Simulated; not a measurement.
Take the following structure.

```
Ta Si
1.0
     4.80564    0.00000    0.00000
    -2.40282    4.16181    0.00000
     0.00000    0.00000   23.79623
Ta Si
5 10
Direct
  0.50000 0.00000 0.31805
  0.00000 0.50000 0.40797
  0.50000 0.50000 0.50000
  0.50000 0.00000 0.59203
  0.00000 0.50000 0.68195
  0.82855 0.65463 0.31108
  0.17145 0.34537 0.31108
  0.68544 0.84321 0.40644
  0.31456 0.15679 0.40644
  0.16023 0.83977 0.50000
  0.83977 0.16023 0.50000
  0.84321 0.68544 0.59356
  0.15679 0.31456 0.59356
  0.65463 0.82855 0.68892
  0.34537 0.17145 0.68892
```

Before looking at a picture, describe the arrangement of atoms.

Its composition is TaSi₂. The cell has 15 atoms, namely 5 Ta, 10 Si. Ta takes three kinds of site: two a cell with eight Si at 2.54 to 2.81 Å; two a cell with ten Si at 2.61 to 2.85 Å; one a cell with ten Si at 2.65 to 2.83 Å. Some metal-metal contacts may not be counted. The contacts within bonding distance build TaSi2 layers parallel to (001).

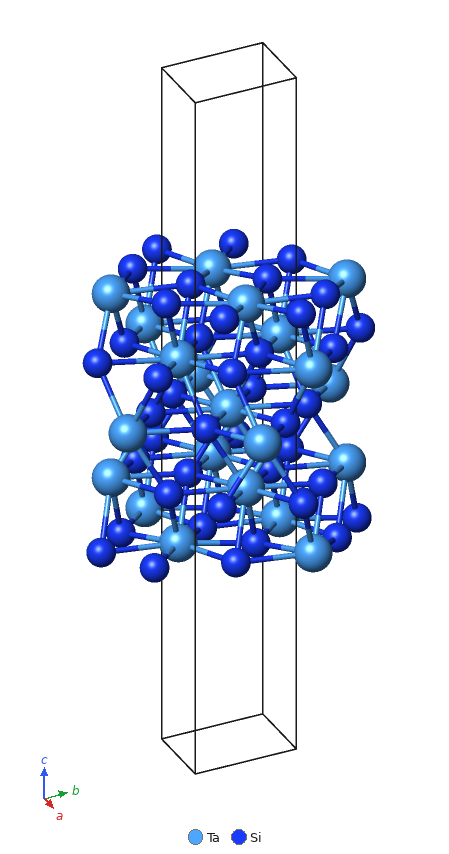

Structure drawing (ball-and-stick), viewed slightly off an axis. Atoms at the boundary of the simulation cell (the box) are drawn once for each face, edge or corner they touch. Atoms outside the box are added where they are bonded to one inside.

The model was built from a structure based on an entry of the Crystallography Open Database, from which, or from its relaxed cell, a slab was cut. The atoms were relaxed in a fixed cell with DFT PBE, scalar-relativistic, plane waves, PAW.

Timing: the PBE relaxation behind this (15 atoms in its input) needed 9.2 min of wall time on 2 threads of AMD EPYC 7R43 (Zen 3), with a peak memory of 1.4 GiB. Launch command: `dft run input.yaml --threads 2 --pin off --max-ram 5120MiB --backend cpu --events-out ev --progress --plain --runs-dir out`. The host was shared, and the program was a development build.
